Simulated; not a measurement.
A structure file:

```
Th
1.0
     5.08430    0.00000    0.00000
     0.00000    5.08430    0.00000
     0.00000    0.00000    5.08430
Th
4
Direct
  0.00000 0.00000 0.00000
  0.00000 0.50000 0.50000
  0.50000 0.00000 0.50000
  0.50000 0.50000 0.00000
```

What would you see if this were drawn?

Answer. The element is thorium. The lattice is face-centred cubic and the space group Fm-3m (No. 225). The arrangement is known as face-centred cubic (Cu type). The cell holds four atoms. The coordination shell of Th holds twelve Th in a cuboctahedral arrangement at 3.60 Å. The bonds build a three-dimensional framework.

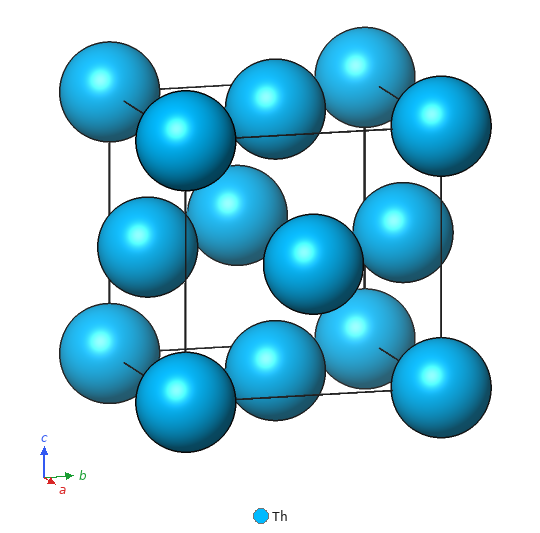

Structure drawing (spheres-only), viewed slightly off an axis. The conventional unit cell is drawn as a box. Colours: thorium blue.

The model was built from a structure as deposited in the Crystallography Open Database. Earlier steps of the study may have refined or changed the cell and positions. A calculation with the program used it as input.

Run time: the run behind this took 7.6 s (wall time) on one thread (processor not recorded). The program was a development build.
